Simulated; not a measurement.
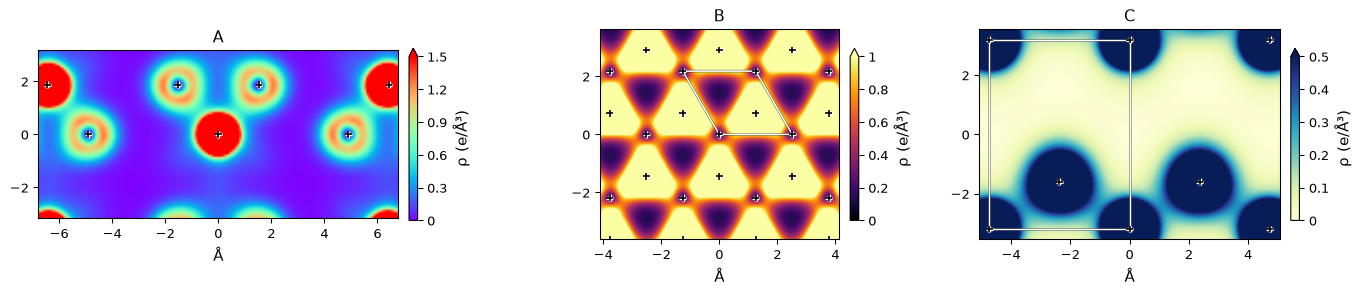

The valence pseudo-density of 3 systems, each on a plane through atoms (crosses mark nuclei in the plane).

The calculation used DFT, r2SCAN, PAW with the program's default frozen-core files, scalar-relativistic; relaxation of cell and atoms.

System 1: MoS2, the (110) plane of the conventional cell. Space group P6₃/mmc; changed on purpose from its base cell (in-plane strain +0.02, out-of-plane length and atoms relaxed by PAW); computed pressure about −3 GPa in this cell; computed without spin polarisation.

System 2: BN, the (001) plane of the conventional cell. Space group P6₃/mmc; changed on purpose from its base cell (in-plane strain +0.005, out-of-plane length and atoms relaxed by PAW); computed pressure about −3 GPa in this cell.

System 3: CdTe, the (100) plane of the conventional cell. Space group I-4m2; changed on purpose from its base cell (in-plane strain +0.02, out-of-plane length and atoms relaxed by PAW).

> Which map belongs to which system?

Panel A is system 1, MoS2: the plane holds Mo and S. Mo–S (2.42 Å): ρ is about 0.6 e/Å³ halfway. Panel B is system 2, BN: the plane holds B and N. B–N (1.45 Å): the density is about 1.8 e/Å³ at the midpoint. Panel C is system 3, CdTe: the plane holds Cd and Te. Cd–Te (2.85 Å): ρ at the midpoint is about 0.33 e/Å³.

Time and hardware: 3 timed runs behind this (r2SCAN relaxation; inputs of 2 to 6 atoms) needed 12 to 39 s of wall time each, on one thread of Arm Neoverse V1 or Intel Xeon 6975P-C (Granite Rapids). Launch command: `dft run input.yaml --threads 1 --pin off --max-ram 3072MiB --backend cpu --events-out ev --progress --plain --runs-dir out`. The hosts were shared with other jobs. The program was a development build.
